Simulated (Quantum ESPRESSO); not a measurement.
**Ta₂N: single-point calculation (part 1 of 2)**

Ta₂N (3 atoms in the cell), computed with Kohn-Sham DFT of a periodic cell, PBEsol, GBRV 1.5 PBEsol, no spin polarisation (Quantum ESPRESSO 7.5).

The structure derives from a Materials Project entry. Some settings of this run were made unusual or wrong on purpose.

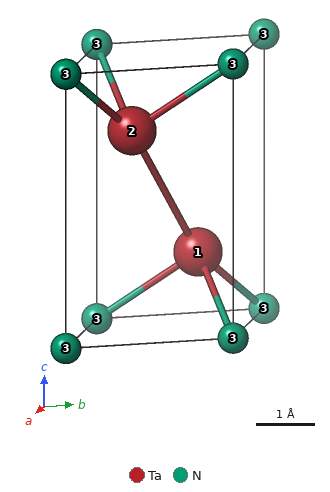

*The structure (ball-and-stick view of the cell of the calculation, seen slightly off an axis; atoms are numbered from 1 in the order of the input).*

Near neighbours in the crystal (not all of them lie inside the picture): Ta has 3 N at 2.18 Å and 12 Ta at 2.99 to 3.11 Å; N has 6 Ta at 2.18 Å.

### Input file
```
&CONTROL
  calculation = 'scf'
  prefix = 'pwscf'
  outdir = './tmp'
  pseudo_dir = './pseudo'
  tprnfor = .true.
  tstress = .true.
  disk_io = 'nowf'
/
&SYSTEM
  ibrav = 0
  nat = 3
  ntyp = 2
  ecutwfc = 56
  ecutrho = 448
  nbnd = 27
  occupations = 'smearing'
  smearing = 'fd'
  degauss = 0.00367493
  tot_charge = -6
/
&ELECTRONS
  conv_thr = 6d-10
  electron_maxstep = 50
  mixing_beta = 0.5
/
ATOMIC_SPECIES
Ta   180.9479 ta_pbesol_v1.uspp.F.UPF
N     14.0070 n_pbesol_v1.2.uspp.F.UPF
CELL_PARAMETERS angstrom
   3.1128615060    0.0000000000    0.0000000000
  -1.5564307530    2.6958171426    0.0000000000
   0.0000000000    0.0000000000    4.8698410000
ATOMIC_POSITIONS crystal
Ta     0.3333333333    0.6666666667    0.2547110000
Ta     0.6666666667    0.3333333333    0.7452890000
N      0.0000000000    0.0000000000    0.0000000000
K_POINTS automatic
10 10 6 0 0 0
```

Hardware: 2 threads of Arm Neoverse V1, 24 GiB of memory available, shared host.

Command:
```bash
OMP_NUM_THREADS=1 mpirun -n 2 pw.x -nk 2 -in pw.in > pw.out
```

### What the program printed
```
This program is part of the open-source Quantum ESPRESSO suite
     for quantum simulation of materials; please cite
         "P. Giannozzi et al., J. Phys.:Condens. Matter 21 395502 (2009);
         "P. Giannozzi et al., J. Phys.:Condens. Matter 29 465901 (2017);
         "P. Giannozzi et al., J. Chem. Phys. 152 154105 (2020);
          URL
     in publications or presentations arising from this work. More details at

     Message from routine setup:
     using ibrav=0 with symmetry is DISCOURAGED, use correct ibrav instead

     K-points division:     npool     =       2
     Subspace diagonalization in iterative solution of the eigenvalue problem:
     a serial algorithm will be used

     G-vector sticks info
     --------------------
     sticks:   dense  smooth     PW     G-vecs:    dense   smooth      PW
     Sum        1069     535    163                44067    15481    2623

     Using Slab Decomposition

     bravais-lattice index     =            0
     lattice parameter (alat)  =       5.8825  a.u.
     unit-cell volume          =     275.7793 (a.u.)^3
     number of atoms/cell      =            3
     number of atomic types    =            2
     number of electrons       =        37.00
     number of Kohn-Sham states=           27
     kinetic-energy cutoff     =      56.0000  Ry
     charge density cutoff     =     448.0000  Ry
     scf convergence threshold =      6.0E-10
     mixing beta               =       0.5000
     number of iterations used =            8  plain     mixing
     Exchange-correlation= SLA  PW   PSX  PSC
                           (   1   4  10   8   0   0   0)

     celldm(1)=   5.882456  celldm(2)=   0.000000  celldm(3)=   0.000000
     celldm(4)=   0.000000  celldm(5)=   0.000000  celldm(6)=   0.000000

     crystal axes: (cart. coord. in units of alat)
               a(1) = (   1.000000   0.000000   0.000000 )
               a(2) = (  -0.500000   0.866025   0.000000 )
               a(3) = (   0.000000   0.000000   1.564426 )

     reciprocal axes: (cart. coord. in units 2 pi/alat)
               b(1) = (  1.000000  0.577350 -0.000000 )
               b(2) = (  0.000000  1.154701  0.000000 )
               b(3) = (  0.000000 -0.000000  0.639212 )

     PseudoPot. # 1 for Ta read from file:
     ta_pbesol_v1.uspp.F.UPF
     Pseudo is Ultrasoft + core correction, Zval = 13.0
     Generated by new atomic code, or converted to UPF format
     Using radial grid of  921 points,  7 beta functions with:
                l(1) =   0
                l(2) =   0
                l(3) =   1
                l(4) =   1
                l(5) =   2
                l(6) =   2
                l(7) =   3
     Q(r) pseudized with  6 coefficients,  rinner =    1.300   1.300   1.300
                                                       1.300   1.300   1.300
                                                       1.300

     PseudoPot. # 2 for N  read from file:
     n_pbesol_v1.2.uspp.F.UPF
     Pseudo is Ultrasoft + core correction, Zval =  5.0
     Generated by new atomic code, or converted to UPF format
     Using radial grid of  729 points,  4 beta functions with:
                l(1) =   0
                l(2) =   0
                l(3) =   1
                l(4) =   1
     Q(r) pseudized with  8 coefficients,  rinner =    0.900   0.900   0.900

     atomic species   valence    mass     pseudopotential
     Ta               13.00   180.94790     Ta( 1.00)
     N                 5.00    14.00700     N ( 1.00)

     12 Sym. Ops., with inversion, found

   Cartesian axes

     site n.     atom                  positions (alat units)
         1        Ta     tau(   1) = (  -0.0000000   0.5773503   0.3984765  )
         2        Ta     tau(   2) = (   0.5000000   0.2886751   1.1659494  )
         3        N      tau(   3) = (   0.0000000   0.0000000   0.0000000  )

     number of k points=    72  Fermi-Dirac smearing, width (Ry)=  0.0037
                       cart. coord. in units 2pi/alat
        k(    1) = (   0.0000000   0.0000000   0.0000000), wk =   0.0033333
        k(    2) = (   0.0000000   0.0000000   0.1065354), wk =   0.0066667
        k(    3) = (   0.0000000   0.0000000   0.2130707), wk =   0.0066667
        k(    4) = (   0.0000000   0.0000000  -0.3196061), wk =   0.0033333
        k(    5) = (   0.0000000   0.1154701   0.0000000), wk =   0.0200000
        k(    6) = (   0.0000000   0.1154701   0.1065354), wk =   0.0200000
        k(    7) = (   0.0000000   0.1154701   0.2130707), wk =   0.0200000
        k(    8) = (   0.0000000   0.1154701  -0.3196061), wk =   0.0200000
        k(    9) = (   0.0000000   0.2309401   0.0000000), wk =   0.0200000
        k(   10) = (   0.0000000   0.2309401   0.1065354), wk =   0.0200000
        k(   11) = (   0.0000000   0.2309401   0.2130707), wk =   0.0200000
        k(   12) = (   0.0000000   0.2309401  -0.3196061), wk =   0.0200000
        k(   13) = (   0.0000000   0.3464102   0.0000000), wk =   0.0200000
        k(   14) = (   0.0000000   0.3464102   0.1065354), wk =   0.0200000
        k(   15) = (   0.0000000   0.3464102   0.2130707), wk =   0.0200000
        k(   16) = (   0.0000000   0.3464102  -0.3196061), wk =   0.0200000
        k(   17) = (   0.0000000   0.4618802   0.0000000), wk =   0.0200000
        k(   18) = (   0.0000000   0.4618802   0.1065354), wk =   0.0200000
        k(   19) = (   0.0000000   0.4618802   0.2130707), wk =   0.0200000
        k(   20) = (   0.0000000   0.4618802  -0.3196061), wk =   0.0200000
        k(   21) = (   0.0000000  -0.5773503   0.0000000), wk =   0.0100000
        k(   22) = (   0.0000000  -0.5773503   0.1065354), wk =   0.0200000
        k(   23) = (   0.0000000  -0.5773503   0.2130707), wk =   0.0200000
        k(   24) = (   0.0000000  -0.5773503  -0.3196061), wk =   0.0100000
        k(   25) = (   0.1000000   0.1732051   0.0000000), wk =   0.0200000
        k(   26) = (   0.1000000   0.1732051   0.1065354), wk =   0.0400000
        k(   27) = (   0.1000000   0.1732051   0.2130707), wk =   0.0400000
        k(   28) = (   0.1000000   0.1732051  -0.3196061), wk =   0.0200000
        k(   29) = (   0.1000000   0.2886751   0.0000000), wk =   0.0400000
        k(   30) = (   0.1000000   0.2886751   0.1065354), wk =   0.0400000
        k(   31) = (   0.1000000   0.2886751   0.2130707), wk =   0.0400000
        k(   32) = (   0.1000000   0.2886751  -0.3196061), wk =   0.0400000
        k(   33) = (   0.1000000   0.4041452   0.0000000), wk =   0.0400000
        k(   34) = (   0.1000000   0.4041452   0.1065354), wk =   0.0400000
        k(   35) = (   0.1000000   0.4041452   0.2130707), wk =   0.0400000
        k(   36) = (   0.1000000   0.4041452  -0.3196061), wk =   0.0400000
        k(   37) = (   0.1000000   0.5196152   0.0000000), wk =   0.0400000
        k(   38) = (   0.1000000   0.5196152   0.1065354), wk =   0.0400000
        k(   39) = (   0.1000000   0.5196152   0.2130707), wk =   0.0400000
        k(   40) = (   0.1000000   0.5196152  -0.3196061), wk =   0.0400000
        k(   41) = (   0.2000000   0.3464102   0.0000000), wk =   0.0200000
        k(   42) = (   0.2000000   0.3464102   0.1065354), wk =   0.0400000
        k(   43) = (   0.2000000   0.3464102   0.2130707), wk =   0.0400000
        k(   44) = (   0.2000000   0.3464102  -0.3196061), wk =   0.0200000
        k(   45) = (   0.2000000   0.4618802   0.0000000), wk =   0.0400000
        k(   46) = (   0.2000000   0.4618802   0.1065354), wk =   0.0400000
        k(   47) = (   0.2000000   0.4618802   0.2130707), wk =   0.0400000
        k(   48) = (   0.2000000   0.4618802  -0.3196061), wk =   0.0400000
        k(   49) = (   0.2000000   0.5773503   0.0000000), wk =   0.0200000
        k(   50) = (   0.2000000   0.5773503   0.1065354), wk =   0.0400000
        k(   51) = (   0.2000000   0.5773503   0.2130707), wk =   0.0400000
        k(   52) = (   0.2000000   0.5773503  -0.3196061), wk =   0.0200000
        k(   53) = (   0.3000000   0.5196152   0.0000000), wk =   0.0200000
        k(   54) = (   0.3000000   0.5196152   0.1065354), wk =   0.0400000
        k(   55) = (   0.3000000   0.5196152   0.2130707), wk =   0.0400000
        k(   56) = (   0.3000000   0.5196152  -0.3196061), wk =   0.0200000
        k(   57) = (   0.0000000   0.1154701  -0.1065354), wk =   0.0200000
        k(   58) = (   0.0000000   0.1154701  -0.2130707), wk =   0.0200000
        k(   59) = (   0.0000000   0.2309401  -0.1065354), wk =   0.0200000
        k(   60) = (   0.0000000   0.2309401  -0.2130707), wk =   0.0200000
        k(   61) = (   0.0000000   0.3464102  -0.1065354), wk =   0.0200000
        k(   62) = (   0.0000000   0.3464102  -0.2130707), wk =   0.0200000
        k(   63) = (   0.0000000   0.4618802  -0.1065354), wk =   0.0200000
        k(   64) = (   0.0000000   0.4618802  -0.2130707), wk =   0.0200000
        k(   65) = (  -0.1000000   0.2886751  -0.1065354), wk =   0.0400000
        k(   66) = (  -0.1000000   0.2886751  -0.2130707), wk =   0.0400000
        k(   67) = (  -0.1000000   0.4041452  -0.1065354), wk =   0.0400000
        k(   68) = (  -0.1000000   0.4041452  -0.2130707), wk =   0.0400000
        k(   69) = (  -0.1000000   0.5196152  -0.1065354), wk =   0.0400000
        k(   70) = (  -0.1000000   0.5196152  -0.2130707), wk =   0.0400000
        k(   71) = (  -0.2000000   0.4618802  -0.1065354), wk =   0.0400000
        k(   72) = (  -0.2000000   0.4618802  -0.2130707), wk =   0.0400000

     Dense  grid:    44067 G-vectors     FFT dimensions: (  40,  40,  64)

     Smooth grid:    15481 G-vectors     FFT dimensions: (  30,  30,  45)

     Initial potential from superposition of free atoms

     starting charge      30.9980, renormalised to      37.0000

     negative rho (up, down):  2.239E-01 0.000E+00
     Starting wfcs are   30 randomized atomic wfcs

     Self-consistent Calculation

     iteration #  1     ecut=    56.00 Ry     beta= 0.50
     Davidson diagonalization with overlap
     ethr =  1.00E-02,  avg # of iterations =  5.0

     negative rho (up, down):  2.012E-01 0.000E+00

     total energy              =    -293.48548149 Ry
     estimated scf accuracy    <       4.46803917 Ry

     iteration #  2     ecut=    56.00 Ry     beta= 0.50
     Davidson diagonalization with overlap
     ethr =  1.00E-02,  avg # of iterations =  2.0

     negative rho (up, down):  1.976E-01 0.000E+00

     total energy              =    -294.31657991 Ry
     estimated scf accuracy    <       0.99645555 Ry

     iteration #  3     ecut=    56.00 Ry     beta= 0.50
     Davidson diagonalization with overlap
     ethr =  2.69E-03,  avg # of iterations =  2.0

     negative rho (up, down):  1.957E-01 0.000E+00

     total energy              =    -294.55746470 Ry
     estimated scf accuracy    <       0.35015800 Ry

     iteration #  4     ecut=    56.00 Ry     beta= 0.50
     Davidson diagonalization with overlap
     ethr =  9.46E-04,  avg # of iterations =  2.0

     negative rho (up, down):  1.942E-01 0.000E+00

     total energy              =    -294.62573179 Ry
     estimated scf accuracy    <       0.01375328 Ry

     iteration #  5     ecut=    56.00 Ry     beta= 0.50
     Davidson diagonalization with overlap
     ethr =  3.72E-05,  avg # of iterations =  3.0

     negative rho (up, down):  1.925E-01 0.000E+00

     total energy              =    -294.62791948 Ry
     estimated scf accuracy    <       0.00040558 Ry

     iteration #  6     ecut=    56.00 Ry     beta= 0.50
     Davidson diagonalization with overlap
     ethr =  1.10E-06,  avg # of iterations =  3.6

     negative rho (up, down):  1.923E-01 0.000E+00

     total energy              =    -294.62794683 Ry
     estimated scf accuracy    <       0.00001970 Ry

     iteration #  7     ecut=    56.00 Ry     beta= 0.50
     Davidson diagonalization with overlap
     ethr =  5.32E-08,  avg # of iterations =  2.0

     negative rho (up, down):  1.923E-01 0.000E+00

     total energy              =    -294.62795092 Ry
     estimated scf accuracy    <       0.00000058 Ry

     iteration #  8     ecut=    56.00 Ry     beta= 0.50
     Davidson diagonalization with overlap
     ethr =  1.58E-09,  avg # of iterations =  1.6

     negative rho (up, down):  1.923E-01 0.000E+00

     total energy              =    -294.62795095 Ry
     estimated scf accuracy    <       0.00000004 Ry

     iteration #  9     ecut=    56.00 Ry     beta= 0.50
     Davidson diagonalization with overlap
     ethr =  1.04E-10,  avg # of iterations =  2.0

     negative rho (up, down):  1.923E-01 0.000E+00

     total energy              =    -294.62795096 Ry
     estimated scf accuracy    <          2.9E-09 Ry

     iteration # 10     ecut=    56.00 Ry     beta= 0.50
     Davidson diagonalization with overlap
     ethr =  7.85E-12,  avg # of iterations =  2.0

     negative rho (up, down):  1.923E-01 0.000E+00

     End of self-consistent calculation

          k = 0.0000 0.0000 0.0000 (  1911 PWs)   bands (ev):

   -47.4668 -47.3757 -15.0721 -14.1385 -14.1385 -13.9910 -13.9910 -13.8942
     1.3768  10.0319  12.8495  12.8495  13.1623  18.2801  18.8549  18.8549
    19.1794  19.4907  19.4907  20.3335  20.3335  23.0165  26.6048  26.6048
    28.5043  31.0042  31.8730

          k = 0.0000 0.0000 0.1065 (  1930 PWs)   bands (ev):

   -47.4608 -47.3819 -15.0009 -14.1289 -14.1289 -14.0007 -14.0007 -13.9803
     1.4516   9.7941  12.8032  12.8032  13.5820  17.7326  18.4901  18.4901
    19.7330  19.7936  19.7936  20.9114  20.9114  22.1754  25.8543  25.8543
    29.3380  29.7700  34.0647

          k = 0.0000 0.0000 0.2131 (  1924 PWs)   bands (ev):

   -47.4443 -47.3985 -14.8029 -14.2077 -14.1030 -14.1030 -14.0268 -14.0268
     1.6061   9.3895  12.7161  12.7161  14.5690  16.8585  18.0146  18.0146
    20.3306  20.7481  20.7481  21.0074  21.7530  21.7530  24.2589  24.2589
    28.3761  31.1603  33.1637

          k = 0.0000 0.0000-0.3196 (  1930 PWs)   bands (ev):

   -47.4240 -47.4189 -14.5699 -14.4554 -14.0761 -14.0761 -14.0539 -14.0539
     1.6859   9.2081  12.6749  12.6749  15.7175  15.8052  17.8348  17.8348
    20.2419  20.8570  21.7299  21.7299  22.1287  22.1287  23.0162  23.0162
    28.0818  31.2641  32.6683

          k = 0.0000 0.1155 0.0000 (  1916 PWs)   bands (ev):

   -47.4608 -47.3736 -15.0357 -14.2125 -14.1650 -14.0652 -13.9963 -13.9079
     1.5078  10.2926  11.9008  12.8562  13.9755  17.4200  18.2257  19.0641
    19.0723  19.1936  20.3910  21.0868  21.0935  23.4379  26.4429  26.5875
    28.4878  31.1953  32.0094

          k = 0.0000 0.1155 0.1065 (  1924 PWs)   bands (ev):

   -47.4551 -47.3795 -14.9719 -14.2047 -14.1501 -14.0952 -14.0115 -13.9618
     1.5670  10.0604  12.0903  12.8754  14.0844  17.1821  18.2086  18.4805
    19.4537  19.6278  20.1248  21.6524  21.6865  22.6231  25.3714  26.3934
    29.4488  30.2478  32.7606

          k = 0.0000 0.1155 0.2131 (  1936 PWs)   bands (ev):

   -47.4393 -47.3955 -14.7945 -14.2655 -14.1586 -14.1171 -14.0449 -14.0399
     1.6935   9.6790  12.2949  12.7996  14.6998  16.7200  17.6157  18.1219
    20.0125  20.2180  21.0566  21.5114  22.2655  22.4060  23.8059  25.0628
    28.8985  31.4168  32.5479

          k = 0.0000 0.1155-0.3196 (  1934 PWs)   bands (ev):

   -47.4198 -47.4150 -14.5930 -14.4691 -14.1094 -14.0996 -14.0917 -14.0704
     1.7614   9.5038  12.3679  12.7101  15.5440  15.9722  17.3128  18.0916
    20.2391  20.9018  21.3356  21.5561  22.2680  22.6576  23.5469  23.6212
    28.5638  31.5796  32.5147

          k = 0.0000 0.2309 0.0000 (  1920 PWs)   bands (ev):

   -47.4446 -47.3687 -14.9343 -14.4077 -14.2469 -14.2289 -14.0148 -13.9510
     1.8233  10.8211  11.1210  12.8272  14.5295  16.1783  17.3846  19.0297
    19.7641  20.0288  20.8049  22.2640  22.8663  23.6328  25.9891  26.7573
    28.4282  31.2780  32.2485

          k = 0.0000 0.2309 0.1065 (  1933 PWs)   bands (ev):

   -47.4395 -47.3738 -14.9016 -14.3831 -14.2750 -14.2101 -14.0343 -13.9861
     1.8367  10.7764  11.2986  12.9030  14.3932  16.2483  17.4893  18.6093
    19.3665  19.9810  21.1357  22.6379  22.6894  23.2574  26.1452  26.6819
    29.2269  31.0546  31.8617

          k = 0.0000 0.2309 0.2131 (  1943 PWs)   bands (ev):

   -47.4258 -47.3877 -14.7989 -14.4179 -14.2760 -14.1679 -14.0774 -14.0659
     1.8979  10.4605  11.6469  12.8764  14.5767  16.3353  17.1899  18.5510
    19.2067  20.3023  21.5146  21.9378  22.7693  23.6125  24.8957  25.9280
    30.2181  31.6032  32.2859

          k = 0.0000 0.2309-0.3196 (  1946 PWs)   bands (ev):

   -47.4089 -47.4046 -14.6793 -14.5470 -14.1795 -14.1603 -14.1324 -14.1131
     1.9466  10.2282  11.7765  12.7777  15.0699  16.2558  16.6129  18.7791
    19.9685  20.7705  21.1799  21.7495  22.1965  23.7915  24.6850  24.9925
    29.8174  31.3508  33.0540

          k = 0.0000 0.3464 0.0000 (  1948 PWs)   bands (ev):

   -47.4229 -47.3641 -14.7965 -14.6413 -14.4523 -14.3016 -14.0429 -14.0249
     2.1502  10.3388  11.7557  12.7166  14.4690  15.6459  16.9049  19.5654
    20.6983  21.3276  21.3489  23.3081  23.3966  24.5621  25.3031  25.9591
    29.7263  30.1518  32.5325

          k = 0.0000 0.3464 0.1065 (  1944 PWs)   bands (ev):

   -47.4190 -47.3680 -14.8629 -14.5393 -14.4705 -14.2809 -14.0646 -14.0413
     2.1150  10.7220  11.6384  12.8188  14.3938  15.6207  16.8496  19.1224
    19.6333  21.1513  22.1789  22.6379  23.4292  24.5954  26.5215  27.6342
    28.4888  30.9479  31.5634

          k = 0.0000 0.3464 0.2131 (  1954 PWs)   bands (ev):

   -47.4084 -47.3788 -14.8764 -14.6096 -14.3373 -14.2316 -14.1155 -14.0908
     2.1159  10.8590  11.6043  12.8701  14.3874  15.8408  17.0235  18.7618
    19.1000  21.1542  21.7425  22.7656  23.1883  24.5937  26.6206  26.8555
    30.5932  31.0326  31.5956

          k = 0.0000 0.3464-0.3196 (  1960 PWs)   bands (ev):

   -47.3952 -47.3919 -14.8229 -14.7126 -14.2027 -14.1825 -14.1774 -14.1652
     2.1521  10.5258  11.7271  12.8145  14.8817  15.6846  16.9083  19.2404
    19.5413  20.9015  21.5498  22.4306  22.8065  24.7769  25.7864  26.4626
    29.2466  32.0240  33.5017

          k = 0.0000 0.4619 0.0000 (  1950 PWs)   bands (ev):

   -47.4029 -47.3628 -14.8560 -14.6288 -14.6015 -14.3572 -14.1187 -14.0680
     2.3556  10.0732  12.1954  12.5866  14.0474  15.7056  17.0477  20.4634
    20.9914  22.3374  22.8217  23.3264  23.9725  24.4839  25.0268  26.1065
    29.1332  29.3580  32.1774

          k = 0.0000 0.4619 0.1065 (  1957 PWs)   bands (ev):
```

Run time: the PBEsol single point behind this (3 atoms in its input) took 38 s on 2 MPI ranks of Arm Neoverse V1. The machine was shared, so the time is rough.
